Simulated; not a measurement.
A periodic structure is given below.

```
Ti O
1.0
     4.18956    0.00000    0.00000
     0.00000    4.18956    0.00000
     0.00000    0.00000    4.18956
Ti O
3 3
Direct
  0.50000 0.50000 0.00000
  0.00000 0.50000 0.50000
  0.50000 0.00000 0.50000
  0.00000 0.50000 0.00000
  0.50000 0.00000 0.00000
  0.00000 0.00000 0.50000
```

Q: What crystal do these data define?

A: The solid is TiO. It is primitive cubic, space group Pm-3m (No. 221). With Z = 3, the cell contains 3 Ti, 3 O. Ti bonds to four O in a square planar arrangement at 2.09 Å. Each O has four Ti in a square planar arrangement at 2.09 Å. Some metal-metal contacts may not be counted. The bonds build a three-dimensional framework.

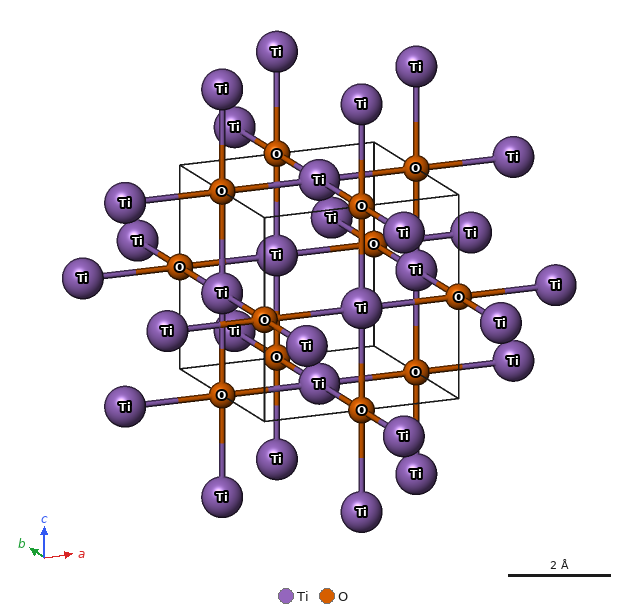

An orthographic ball-and-stick view of the structure, slightly off an axis. The box is the conventional unit cell; atoms on or close to its faces, edges and corners are drawn wherever they repeat. The bonded neighbours beyond the faces are included. Colours: titanium purple, oxygen orange.

Origin of the cell: a structure listed in the Materials Project. The cell was then strained or its atoms displaced on purpose. It was the input of a calculation with the program.

At this level of theory the run's own cell isn't at rest (stretched, at -17 GPa), so its distances can differ from those at equilibrium, the more so the softer the solid.

Time and hardware: the r2SCAN single point behind this (6 atoms in its input) took 2.3 min of wall time on one thread of Intel Xeon at 2.5 GHz (Skylake/Cascade Lake), with a peak memory of 0.71 GiB. Command: `dft run input.yaml --threads 1 --pin off --max-ram 2560MiB --backend cpu --events-out ev --progress --plain --runs-dir out`. The host was shared, so the time is rough. The program was a development build.
